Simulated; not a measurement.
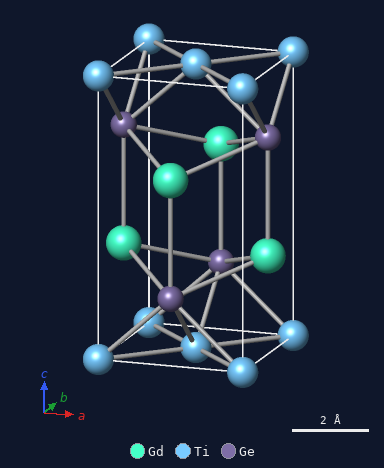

The crystal in a ball-and-stick representation, seen slightly off an axis. The conventional unit cell is drawn as a box.

GdTiGe, PbFCl type, space group P4/nmm (No. 129), a = 4.070 Å, b = 4.070 Å, c = 7.808 Å, α = 90.00°, β = 90.00°, γ = 90.00°. The initial geometry was a structure as deposited in the Crystallography Open Database. Earlier steps of the study may have refined or changed the cell and positions. It went into a calculation with the program.

This one geometry was computed with an electronic-structure code (DFT, plane waves, PAW) at four levels of theory: r2SCAN, PBEsol, LDA and PBE with spin-orbit coupling.

Which level gives the highest pressure at this volume, and what does that say about its equilibrium volume?

Answer. Highest: r2SCAN (-0.2 GPa) and PBE with spin-orbit coupling (-0.1 GPa), which points to the largest equilibrium volume. Lowest, with the smallest volume: LDA (-6.5 GPa). Levels within 0.5 GPa of each other can't be told apart.

How does the band gap change with the level of theory?

Answer. All levels give a metal.

Collect the results in a table.

Answer.
| level | cutoff (eV) | k-mesh of the run's cell | gap (eV) | pressure (GPa) | absolute moment (μB/atom) |
| --- | --- | --- | --- | --- | --- |
| r2SCAN | 500 | 8×8×4 | metal | -0.2 | 2.94 |
| PBEsol | 420 | 8×8×4 | metal | -3.7 | 2.71 |
| LDA | 420 | 8×8×4 | metal | -6.5 | 2.64 |
| PBE with spin-orbit coupling | 420 | 8×8×4 | metal | -0.1 | 2.71 |

Gaps are taken on the k-mesh, the band path or extra points of each run.

Wall-clock times with 6 atoms in the input: LDA single point, 23 s; PBEsol single point, 24 s; r2SCAN single point, 78 s; PBE single point with spin-orbit coupling, 3.8 min. They ran on 4 threads of Intel Xeon Platinum 8259CL (Skylake/Cascade Lake). The times give a sense of scale, and aren't a controlled comparison. The hosts were shared, so the times are rough. The program was a development build.
